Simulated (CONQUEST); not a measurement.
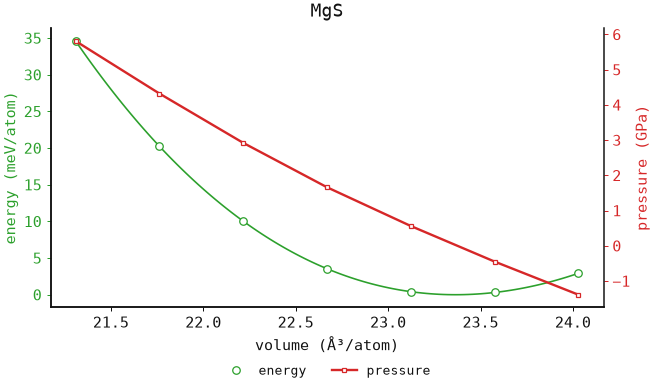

The picture above shows the energy and pressure against volume for MgS, space group P6_3mc (No. 186).

Cell as given: a = 4.035 Å, b = 6.432 Å, c = 6.988 Å, α = 90.00°, β = 90.00°, γ = 90.00°; 8 atoms.

Computed with CONQUEST 1.3: DFT in numerical atomic orbitals with pseudopotentials, no spin polarisation; energies at scaled volumes of the given cell, shape and fractions fixed, counted from the fit's minimum, third-order Birch-Murnaghan fit. Level: PBEsol.

```csv
setting,value
k mesh,7×4×4
occupations,Fermi–Dirac
smearing width,0.05 eV
potentials,PseudoDojo NC PBEsol
program settings,"basis DZP, grid points 40,60,72"
```

Give the values behind the plot as a table.

```
volume (Å³/atom)  energy (meV/atom)  pressure (GPa)
           21.31              34.56            5.81
           21.76              20.23            4.32
           22.22              10.00            2.92
           22.67               3.55            1.66
           23.12               0.42            0.56
           23.58               0.29           -0.45
           24.03               2.92           -1.39
```

Note: the atomic fractions, and in a volume scan the shape, are frozen while scaling, which makes layered, chain and framework solids too stiff.

The PBEsol equation of state behind this took 5.4 min (wall time) on one thread of Intel Xeon 6975P-C (Granite Rapids). The host was shared with other jobs, which can slow a run.
